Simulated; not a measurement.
## What a change does: single-point calculation on YAlGe

System: YAlGe (Cmcm, 6 atoms in the cell).
Method of run A: DFT with r2SCAN, PAW plane waves, no spin polarisation.

The structure derives from an entry of the Crystallography Open Database. Text and figures count atoms from 1; the logs count them from 0 in places.

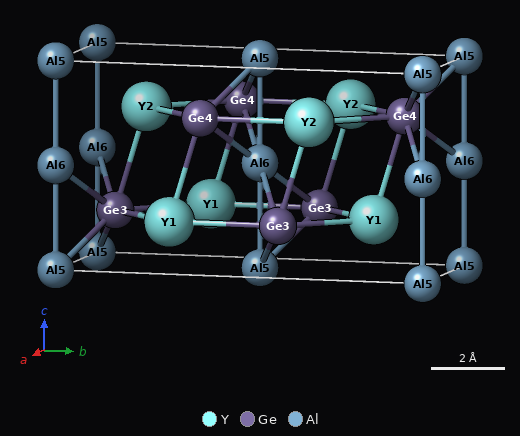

Figure 1. The structure (ball-and-stick view of the cell 2 times as large as that of the calculation, set on its symmetry axes, seen slightly off an axis; atoms are numbered from 1 in the order of the input).

**Input file, run A**
```yaml
crystal:
  lattice:
    - [2.05815392, 5.30493949, 0.0]
    - [2.05815392, -5.30493949, 0.0]
    - [0.0, 0.0, -5.85840119]
  atoms:
    - { symbol: "Y", position: [0.3099, 0.6901, 0.75] }
    - { symbol: "Y", position: [0.6901, 0.3099, 0.25] }
    - { symbol: Ge, position: [0.6058, 0.3942, 0.75] }
    - { symbol: Ge, position: [0.3942, 0.6058, 0.25] }
    - { symbol: Al, position: [0.0, 0.0, 0.0] }
    - { symbol: Al, position: [0.0, 0.0, 0.5] }
  symmetry: { tolerance: 0.0003 }
kpoints:
  mp_grid: { grid: [5, 5, 3], shift: [0, 0, 0] }
magnetization:
  spin_polarized: false
scf:
  occupations: { method: cold, width: 0.0552 }
hamiltonian:
  pseudopotentials: { kind: paw }
  xc: r2scan
basis:
  ecutwfc: 500
output:
  forces: true
  stress: true
  eigenvalues: true
```

Command:
```bash
dft run input.yaml --threads 1 --pin off --max-ram 2560MiB --backend cpu --events-out ev --progress --plain --runs-dir out
```

Hardware: 1 thread of an Arm (aarch64) CPU, shared host.

**Output, shortened to warnings, some set-up lines, iterations and results (run A)**
```
Basis set: ecut = 500 eV, 3237 PW (Γ), exchange–correlation on 180×180×180 points (64 copies of the dense FFT grid, shifted against one another)
Symmetry: 8 space group operations
k-points: 18 of 75
Initial density: superposition of atomic densities (neutral atoms: chi_scale 0, normalization atom), corrected by the library's trained network
[...]
SCF iter   1: F=—  HF=-17410.294101 eV  |F-HF|=—  |Δ(HF+E_count)|=         —  Δρ=6.38e-3  dr2=8.66e-2  dr2_τ=1.84e-2  ethr=1.77e-3  ⟨swp⟩=6.5  Hψ=2493  notcnv=0
SCF iter   2: F=—  HF=-17410.380941 eV  |F-HF|=—  |Δ(HF+E_count)|=   8.68e-2  S|Δr|=    0.00e0  Δρ=3.38e-3  dr2=2.31e-2  dr2_τ=3.39e-4  ethr=1.55e-4  ⟨swp⟩=2.1  Hψ=1304  …
SCF iter   3: F=—  HF=-17410.378814 eV  |F-HF|=—  |Δ(HF+E_count)|=   2.13e-3  S|Δr|=    0.00e0  Δρ=1.43e-3  dr2=2.69e-3  dr2_τ=1.53e-4  ethr=4.12e-5  ⟨swp⟩=3.0  Hψ=1091  …
SCF iter   4: F=—  HF=-17410.379041 eV  |F-HF|=—  |Δ(HF+E_count)|=   2.27e-4  S|Δr|=    0.00e0  Δρ=4.17e-4  dr2=2.43e-4  dr2_τ=7.44e-6  ethr=4.80e-6  ⟨swp⟩=8.6  Hψ=2188  …
SCF iter   5: F=—  HF=-17410.379137 eV  |F-HF|=—  |Δ(HF+E_count)|=   9.56e-5  S|Δr|=    0.00e0  Δρ=1.12e-4  dr2=3.01e-5  dr2_τ=6.77e-7  ethr=4.35e-7  ⟨swp⟩=2.0  Hψ=927  …
SCF iter   6: F=—  HF=-17410.379096 eV  |F-HF|=—  |Δ(HF+E_count)|=   4.12e-5  S|Δr|=    0.00e0  Δρ=2.25e-5  dr2=6.96e-7  dr2_τ=3.77e-8  ethr=5.37e-8  ⟨swp⟩=2.0  Hψ=819  …
SCF iter   7: F=-17410.379097 eV  HF=-17410.379097 eV  |F-HF|=6.64e-8  |Δ(HF+E_count)|=   9.62e-7  S|Δr|=    0.00e0  Δρ=6.77e-6  dr2=6.68e-8  dr2_τ=2.48e-9  ethr=1.79e-10  …
SCF 1 converged in 7 iterations: F = -17410.379097 eV  dr2 = 6.68e-8
SCF converged after 7 iterations
Stability not checked: this state was not tested for a lower state beside it, because cold or Methfessel-Paxton smearing, or corrected tetrahedra, fill the levels in a way that the test cannot read (fill_not_monotonic; see scf.lower_state_search)
Free energy (F): -17410.379097 eV
Harris-Foulkes:  -17410.379097 eV  (|F-HF|=6.64e-8)
Internal energy: -17410.380016 eV  (E = F + TS)
E sigma→0 (E₀):  -17410.379403 eV
Entropy (-TS):   0.000920 eV (0.153 meV/atom)
Fermi energy:    9.983624 eV
--- Per-component energies (eV) ---
  E_band       = -469.666135
  E_kinetic    = 877.083094
  E_local      = -6248.015064  (includes V_loc(G=0)·N_el)
  E_nonlocal   = 956.334381
  E_hartree    = 2655.054322
  E_xc         = -548.964008
  E_vxc        = -643.873383  (∫ρ·V_xc dr)
  E_paw        = -10696.584046  (= ΣΔE_a)
  E_vpaw       = -755.562877  (= ΣTr[D̂ρ^β])
  E_aug_tail   = 0.000034  (compensation charges beyond the density's cutoff)
  E_vtau       = 34.260827  (kinetic-family band-sum trace: ∫τ·v_τ [+ j·A + Jᵃ·Aᵃ] dr)
  E_ewald      = -4402.689076
  E_core_change = -2.599655  (= ΣΔE_core)
  E_smearing   = 0.000920  (= −TS)
  E_closure    = 0.000000  (closes the sum)
  Σ components = -17410.379097   (vs F -17410.379097, Δ=0.00e0)
--- Forces (eV/Å), atoms counted from 1 ---
  atom   1  Y      0.00000000     0.06324346    -0.00000000
  atom   2  Y     -0.00000000    -0.06324346     0.00000000
  atom   3  Ge    -0.00000000    -0.05555835    -0.00000000
  atom   4  Ge     0.00000000     0.05555835     0.00000000
  atom   5  Al     0.00000000     0.00000000     0.00000000
  atom   6  Al     0.00000000     0.00000000     0.00000000
  max |Σ_I F_I| component: 3.94e-31 eV/Å
--- Stress (GPa, compression-positive) ---
       -4.082439       0.000000       0.000000
        0.000000      -4.226606      -0.000000
        0.000000      -0.000000      -3.874681
  P = ⅓ Tr σ = -4.0612 GPa (-40.612 kbar)
```

The input of run B differs as follows (lines with − go, lines with + come):
```diff
+  hubbard: { sites: [{ species: "Y", l: d, u_eff: 8.0 }], double_counting: fll }
+  write_density: true
+  write_potential: true
+  elf: true
+  volumetric_format: npy
```

How does run B compare with run A?

The total energies belong to different models, so their difference says nothing on which is more stable or more accurate. The pressure goes from −4.06 to 5.47 GPa. The largest force goes from 0.063 to 0.308 eV/Å. The SCF takes 9 iterations against 7. The two runs start from different initial densities, which also moves the count.

**Output, shortened to warnings, some set-up lines, iterations and results (run B)**
```
Basis set: ecut = 500 eV, 3237 PW (Γ), exchange–correlation on 180×180×180 points (64 copies of the dense FFT grid, shifted against one another)
Symmetry: 8 space group operations
k-points: 18 of 75
Initial density: superposition of atomic densities (chi_scale 0.1, normalization cell, long waves of neutral atoms under a Hubbard term (reshape's long-wave potential 0.00 eV rms, cloud 3.10 Å wide))
[...]
SCF iter   1: F=—  HF=-17398.202449 eV  |F-HF|=—  |Δ(HF+E_count)|=         —  Δρ=3.45e-2  dr2=2.29e0  dr2_τ=5.00e-2  ethr=3.10e-3  ⟨swp⟩=7.0  Hψ=2584  notcnv=0  defer=1
SCF iter   2: F=—  HF=-17398.306646 eV  |F-HF|=—  |Δ(HF+E_count)|=   1.04e-1  S|Δr|=    0.00e0  Δρ=2.24e-2  dr2=1.05e0  dr2_τ=1.40e-2  ethr=3.10e-3  ⟨swp⟩=2.4  Hψ=845  …
SCF iter   3: F=—  HF=-17398.388795 eV  |F-HF|=—  |Δ(HF+E_count)|=   8.21e-2  S|Δr|=    0.00e0  Δρ=5.09e-3  dr2=2.42e-2  dr2_τ=3.09e-3  ethr=1.88e-3  ⟨swp⟩=4.2  Hψ=1255  …
SCF iter   4: F=—  HF=-17398.373017 eV  |F-HF|=—  |Δ(HF+E_count)|=   1.58e-2  S|Δr|=    0.00e0  Δρ=2.63e-3  dr2=1.12e-2  dr2_τ=3.51e-4  ethr=4.33e-5  ⟨swp⟩=2.6  Hψ=1166  …
SCF iter   5: F=—  HF=-17398.375845 eV  |F-HF|=—  |Δ(HF+E_count)|=   2.83e-3  S|Δr|=    0.00e0  Δρ=8.82e-4  dr2=1.25e-3  dr2_τ=6.36e-5  ethr=2.00e-5  ⟨swp⟩=2.9  Hψ=1102  …
SCF iter   6: F=—  HF=-17398.376331 eV  |F-HF|=—  |Δ(HF+E_count)|=   4.86e-4  S|Δr|=    0.00e0  Δρ=2.32e-4  dr2=9.36e-5  dr2_τ=2.70e-6  ethr=2.23e-6  ⟨swp⟩=2.0  Hψ=766  …
SCF iter   7: F=—  HF=-17398.376377 eV  |F-HF|=—  |Δ(HF+E_count)|=   4.59e-5  S|Δr|=    0.00e0  Δρ=8.81e-5  dr2=2.46e-5  dr2_τ=2.74e-7  ethr=1.67e-7  ⟨swp⟩=3.1  Hψ=1121  …
SCF iter   8: F=—  HF=-17398.376388 eV  |F-HF|=—  |Δ(HF+E_count)|=   1.12e-5  S|Δr|=    0.00e0  Δρ=2.78e-5  dr2=2.19e-6  dr2_τ=2.26e-8  ethr=4.38e-8  ⟨swp⟩=2.0  Hψ=768  …
SCF iter   9: F=-17398.376389 eV  HF=-17398.376389 eV  |F-HF|=1.10e-8  |Δ(HF+E_count)|=   9.59e-7  S|Δr|=    0.00e0  Δρ=8.05e-6  dr2=8.72e-8  dr2_τ=1.79e-9  ethr=1.79e-10  …
SCF 1 converged in 9 iterations: F = -17398.376389 eV  dr2 = 8.72e-8
SCF converged after 9 iterations
Stability not checked: this state was not tested for a lower state beside it, because cold or Methfessel-Paxton smearing, or corrected tetrahedra, fill the levels in a way that the test cannot read (fill_not_monotonic; see scf.lower_state_search)
Free energy (F): -17398.376389 eV
Harris-Foulkes:  -17398.376389 eV  (|F-HF|=1.10e-8)
Internal energy: -17398.377000 eV  (E = F + TS)
E sigma→0 (E₀):  -17398.376593 eV
Entropy (-TS):   0.000611 eV (0.102 meV/atom)
Fermi energy:    11.181309 eV
--- Per-component energies (eV) ---
  E_band       = -457.700061
  E_kinetic    = 875.363608
  E_local      = -6245.091770  (includes V_loc(G=0)·N_el)
  E_nonlocal   = 955.578090
  E_hartree    = 2656.382093
  E_xc         = -550.449308
  E_vxc        = -645.155323  (∫ρ·V_xc dr)
  E_hubbard    = 10.300041  (on-site DFT+U / exact-exchange correction)
  E_vhub       = 8.299537  (the Hubbard potential's part of the band-sum identity)
  E_paw        = -10695.171057  (= ΣΔE_a)
  E_vpaw       = -753.491038  (= ΣTr[D̂ρ^β])
  E_aug_tail   = 0.000035  (compensation charges beyond the density's cutoff)
  E_vtau       = 34.027490  (kinetic-family band-sum trace: ∫τ·v_τ [+ j·A + Jᵃ·Aᵃ] dr)
  E_ewald      = -4402.689076
  E_core_change = -2.599655  (= ΣΔE_core)
  E_smearing   = 0.000611  (= −TS)
  E_closure    = -0.000000  (closes the sum)
  Σ components = -17398.376389   (vs F -17398.376389, Δ=0.00e0)
--- Forces (eV/Å), atoms counted from 1 ---
  atom   1  Y     -0.00000000     0.11215625    -0.00000000
  atom   2  Y      0.00000000    -0.11215625     0.00000000
  atom   3  Ge    -0.00000000    -0.30848972    -0.00000000
  atom   4  Ge     0.00000000     0.30848972     0.00000000
  atom   5  Al    -0.00000000     0.00000000     0.00000000
  atom   6  Al     0.00000000     0.00000000     0.00000000
  max |Σ_I F_I| component: 5.55e-17 eV/Å
--- Stress (GPa, compression-positive) ---
        4.611751      -0.000000      -0.000000
       -0.000000       7.084138      -0.000000
       -0.000000      -0.000000       4.725508
  P = ⅓ Tr σ = 5.4738 GPa (54.738 kbar)
Occupation matrices written to [file]
```

**The two runs side by side**

```csv
quantity,run A,run B
outcome,converged,converged
free energy per atom (eV),−2901.7298,−2899.7294
pressure (GPa),−4.06,5.47
largest force (eV/Å),0.063,0.308
SCF iterations,7,9
irreducible k-points,18,18
plane waves at Γ,3237,3237
wall time (shared host),14 s,20 s
```

For run B: The cell is under a pressure of 5.5 GPa at this level, so it is not at its volume of zero pressure.
